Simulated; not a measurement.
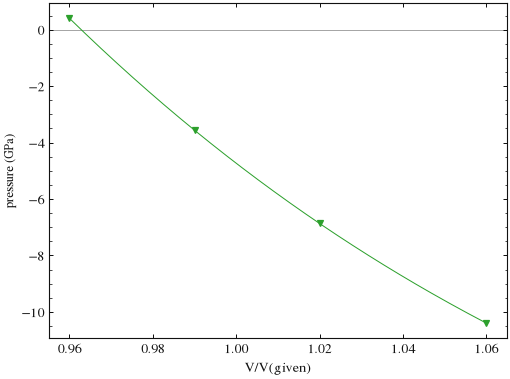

The picture above shows the pressure against V/V(given) for ZnCu, space group Pm-3m (No. 221).

Cell as given: a = 2.945 Å, b = 2.945 Å, c = 2.945 Å, α = 90.00°, β = 90.00°, γ = 90.00°; 2 atoms.

How it was computed, with an electronic-structure code: periodic Kohn-Sham DFT of a crystal at fixed atoms, scaled to the stated factor times the given cell; pressure positive in compression. Level: PBEsol.

- method: all-electron PAW
- relativity: scalar
- k mesh: 14×14×14
- occupations: Fermi–Dirac
- smearing width: 0.05 eV
- nucleus: Gaussian

V(given) is 12.77 Å³/atom.

Tabulate the plotted points.

| V/V(given) | pressure (GPa) |
| --- | --- |
| 0.96 | 0.4 |
| 0.99 | −3.6 |
| 1.02 | −6.9 |
| 1.06 | −10.4 |

Timing: 4 timed runs behind this (inputs of 2 atoms) took 16 to 21 s of wall time each, on one thread of Arm Neoverse V1. The hosts were shared, so the times are rough. The program was a development build.
